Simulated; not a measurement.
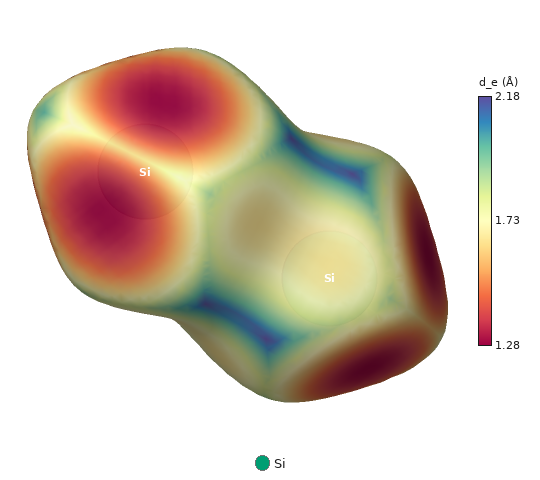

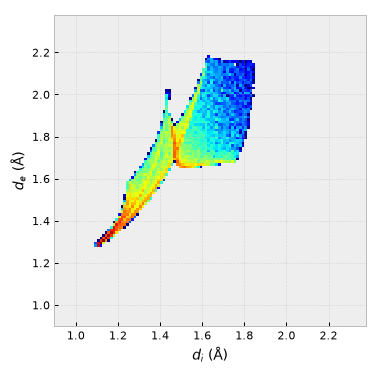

Hirshfeld surface computed for one Si2 unit (covalently bonded non-metal atoms) in NdSi$_{2}$Rh$_{2}$ (I4/mmm), coloured by d_e. The second picture is its fingerprint plot, coloured by area on a logarithmic scale (blue little, red much).

The surface is where the fragment's share of the procrystal density (the sum of the densities of spherically averaged neutral Hartree-Fock atoms) equals one half. d_i and d_e are the distances from the surface to the nearest nucleus inside and outside. From Rb on the atoms have core potentials, so only their outer electrons count.

Source of the atomic positions: the input geometry of an electronic-structure calculation (not necessarily at equilibrium).

```cif
data_structure
_symmetry_space_group_name_H-M 'I4/mmm'
_symmetry_Int_Tables_number 139
_cell_length_a 4.0690
_cell_length_b 4.0690
_cell_length_c 10.1100
_cell_angle_alpha 90.000
_cell_angle_beta 90.000
_cell_angle_gamma 90.000
_cell_volume 167.39
loop_
_atom_site_label
_atom_site_type_symbol
_atom_site_symmetry_multiplicity
_atom_site_Wyckoff_symbol
_atom_site_fract_x
_atom_site_fract_y
_atom_site_fract_z
_atom_site_occupancy
Nd1 Nd 2 a 0.00000 0.00000 0.00000 1
Si1 Si 4 e 0.00000 0.00000 0.37300 1
Rh1 Rh 4 d 0.00000 0.50000 0.25000 1
```

What is the shortest distance from the fragment to an atom outside it?

Si–Rh, 2.38 Å.

How is the surface shared among contacts (nearest atom inside ··· nearest atom outside)?

Si···Rh 65 %, Si···Nd 35 %. The surface faces 12 neighbours with more than 2 % of its area each: 8 Rh + 4 Nd.

Give the size and shape of the surface.

It encloses about 23.3 Å³, has an area of about 43 Å² and a globularity of 0.91 (1 for a sphere).

Where does the fingerprint reach closest to the origin?

The smallest d_i + d_e is about 2.4 Å, which belongs to the shortest contact, Si···Rh at 2.38 Å; d_e runs from 1.28 to 2.18 Å.

The calculation behind this (5 atoms in its input) took 1.8 min of wall time on 2 threads (processor not recorded). The program was a development build.
